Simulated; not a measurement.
System: Te.

Space group Pmc2_1; the calculation finds a residual pressure of about −3 GPa at this fixed cell. No gap opens at this level; semilocal functionals can close small gaps. Spin-orbit coupling, left out here, splits and shifts the levels of such heavy elements, by tenths of an eV up to several eV. The cell comes from a database of computed structures, not from a measurement.

```yaml
crystal:
  lattice:
    - [3.13077, 0.00000, 0.00000]
    - [0.00000, 4.74291, 0.00000]
    - [0.00000, 0.00000, 8.98561]
  atoms:
    - { symbol: Te, position: [0.50000, 0.54527, 0.76081] }
    - { symbol: Te, position: [0.50000, 0.45473, 0.26081] }
    - { symbol: Te, position: [0.50000, 0.98747, 0.00919] }
    - { symbol: Te, position: [0.50000, 0.01253, 0.50919] }
```

Method: DFT LDA, scalar-relativistic, plane waves, PAW.

### What makes up the frontier states of this crystal?

The calculation finds no gap at the Fermi level (semilocal functionals can close small gaps). The states at the Fermi level: Te 5p (95 %) by Löwdin projection on a minimal orbital set.

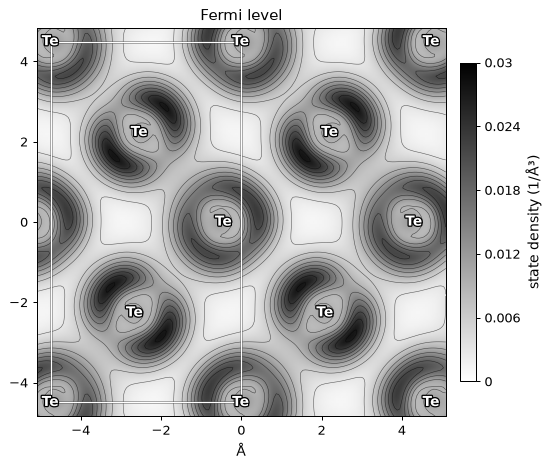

Computed densities of these states (window −0.25 to +0.25 eV about the Fermi level) on the (100) plane of the conventional cell.

In a PAW calculation such maps are meaningful between the atoms, not at the nuclei.

Run time: 84 s on 1 thread of Arm Neoverse N1, with other jobs on the host, peak memory 0.49 GiB.
